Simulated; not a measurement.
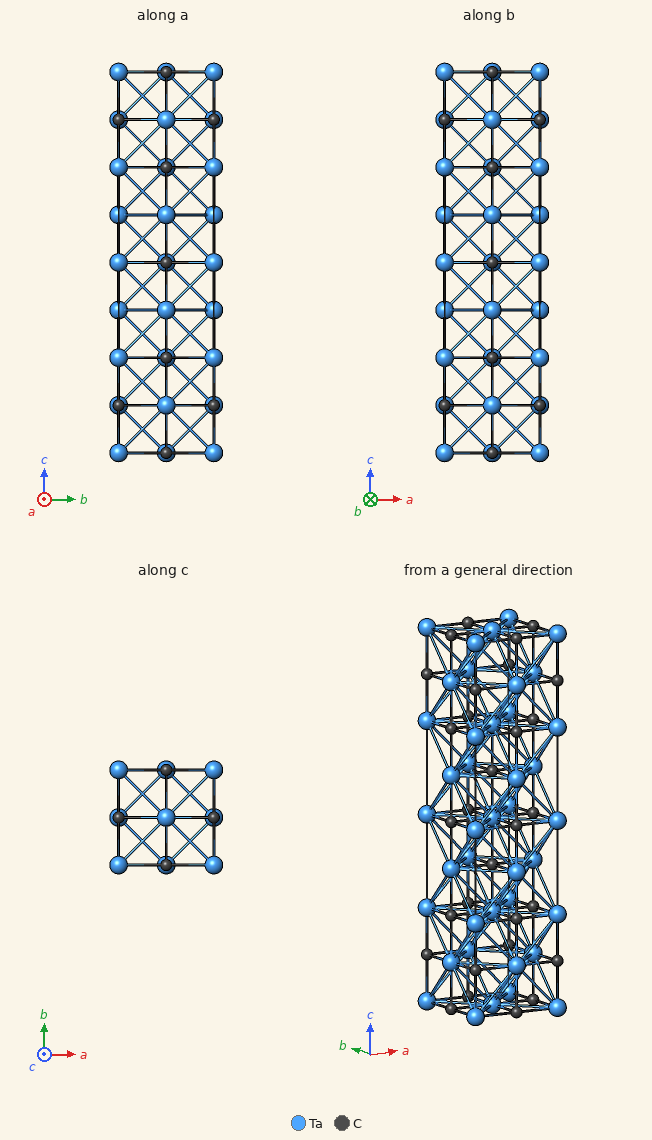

Ball-and-stick representation of a periodic structure, projected along the a axis, along the b axis, along the c axis and from a general direction. The edges of the conventional unit cell are marked.

Work out the formula from the picture.

Answer. Ta$_{4}$C$_{3}$. The cell holds 16 Ta, 12 C, counting shared atoms by their share.

Lattice type?

Answer. Body-centred tetragonal.

The model was built from a structure listed in the Materials Project. The cell was then strained or its atoms displaced on purpose. The program was used for an electronic-structure calculation on it.

At this level of theory the run's own cell isn't at rest (force components up to 1.3 eV/Å), so its distances can differ from those at equilibrium, the more so the softer the solid.

The PBEsol single point behind this (14 atoms in its input) needed 41 s on 2 threads of Intel Xeon Platinum 8488C (Sapphire Rapids), with a peak memory of 1.3 GiB. The host was shared, so the time is rough. The program was a development build.
